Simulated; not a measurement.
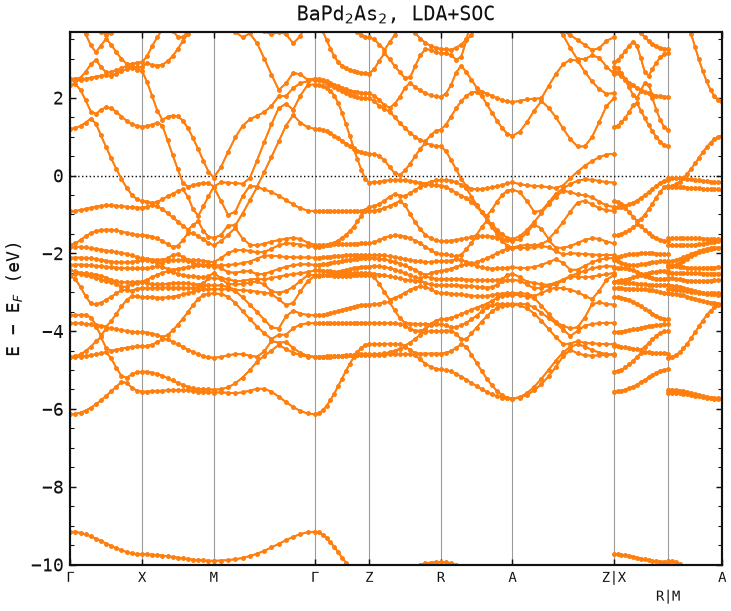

Write a caption that states what the plot shows.

Band structure of BaPd2As2, space group P4/mmm, 5 atoms in the cell (a = 4.376 Å, c = 5.785 Å (tetragonal axes)). LDA, built-in PAW, spin-orbit coupling, no magnetisation, 5×5×4 k mesh, 420 eV cutoff, Fermi-Dirac smearing of 0.05 eV. Energies are counted from the Fermi level.

A metal: bands cross the Fermi level along this path. At Z the nearest levels lie 0.18 eV below and 0.56 eV above the Fermi level.

The PAW data sets were made with another functional. The k mesh is thin for a metal, so its Fermi level is uncertain. The cell is at −4 GPa in this functional. The cell is a database's computed one. Bands are joined in order of energy, so crossings between the computed points show as kinks or gaps.

The LDA band structure with spin-orbit coupling behind this (5 atoms in its input) took 11 min on 2 threads of AMD EPYC 7571, with a peak memory of 1.5 GiB. The host was shared with other jobs. The program was a development build.
